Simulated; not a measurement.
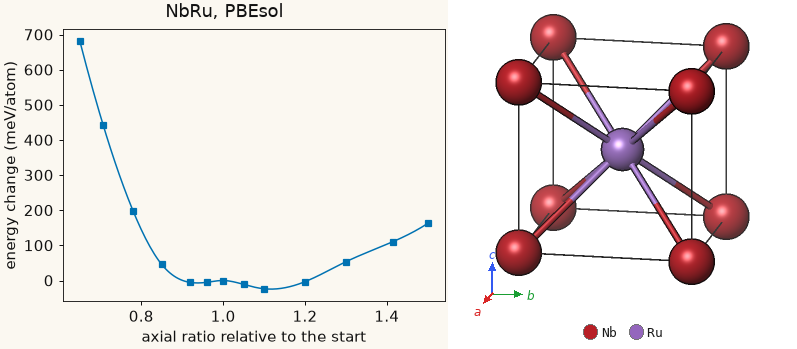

The picture above shows the energy change against relative axial ratio for NbRu, space group Pm-3m (No. 221). The cell is drawn beside the plot.

Starting cell:
```yaml
crystal:
  lattice:
    - [3.18400, 0.00000, 0.00000]
    - [0.00000, 3.18400, 0.00000]
    - [0.00000, 0.00000, 3.18400]
  atoms:
    - { symbol: Nb, position: [0.00000, 0.00000, 0.00000] }
    - { symbol: Ru, position: [0.50000, 0.50000, 0.50000] }
```

How it was computed, with an electronic-structure code: deformation of a crystal at fixed volume, lengths along the axis scaled against those across it, fractional coordinates fixed, by plane-wave density functional theory with PAW datasets, free energies less that of the undisturbed cell; scalar-relativistic. Level: PBEsol, no spin polarisation.

wave cutoff 420 eV; k mesh 16×16×16; occupations Gaussian; smearing width 0.15 eV; k shift (0, 0, 0) (mesh steps); start as given; path tetragonal; axis direction (0, 0, 1) (Cartesian unit vector).

Where does the curve of the energy change have its lowest point?

The lowest computed point is at relative axial ratio 1.100 (−24 meV/atom); there is a further local minimum at 0.920 (−6 meV/atom); the curve passes over a maximum at 1.000 (0 meV/atom).

Keep in mind: reference crystal is not relaxed.

Timing: 13 of the runs behind this (PBEsol single point; inputs of 2 atoms) needed 7.5 to 16 s of wall time each (median 11 s), on one thread of Arm Neoverse V1. Launch command: `dft run input.yaml --threads 1 --pin off --max-ram 2560MiB --backend cpu --events-out ev --progress --plain --runs-dir out`. The hosts were shared with other jobs. The program was a development build.
